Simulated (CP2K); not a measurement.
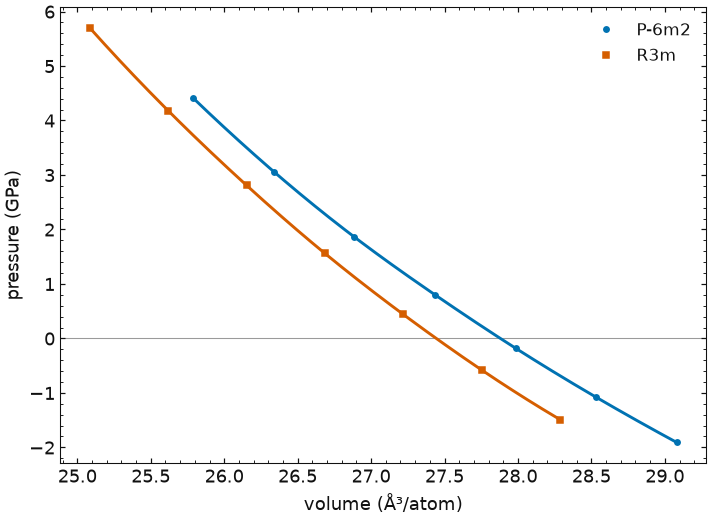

The picture above shows the pressure against volume, with one curve for each structure, for PbS.

Computed with CP2K 2026.2: DFT in Gaussian orbitals with a plane-wave density, no spin polarisation; energies at scaled volumes of the given cell, shape and fractions fixed, counted from the fit's minimum, third-order Birch-Murnaghan fit. Level: PBE.

| setting | value |
| --- | --- |
| occupations | Fermi–Dirac |
| smearing width | 0.05 eV |
| potentials | GTH PBE with UZH TZVP basis |
| density cutoff | 6123 eV |

Settings that differ: P-6m2: k mesh 8×8×7; R3m: k mesh 8×8×8.

> Order the curves by fitted equilibrium volume, smallest first.

R3m 27.444, P-6m2 27.875 Å³/atom.

> Order the curves by fitted bulk modulus, smallest first.

P-6m2 48.5, R3m 52.6 GPa.

Note: spin-orbit coupling left out, heavy elements; the atomic fractions, and in a volume scan the shape, are frozen while scaling, which makes layered, chain and framework solids too stiff.

Run times: of two timed runs behind this (PBE equation of state; inputs of 2 atoms), the shorter needed 90 s of wall time and the longer 1.7 min, on one thread of Arm Neoverse V1 or Intel Xeon Platinum 8488C (Sapphire Rapids). The hosts were shared with other jobs.
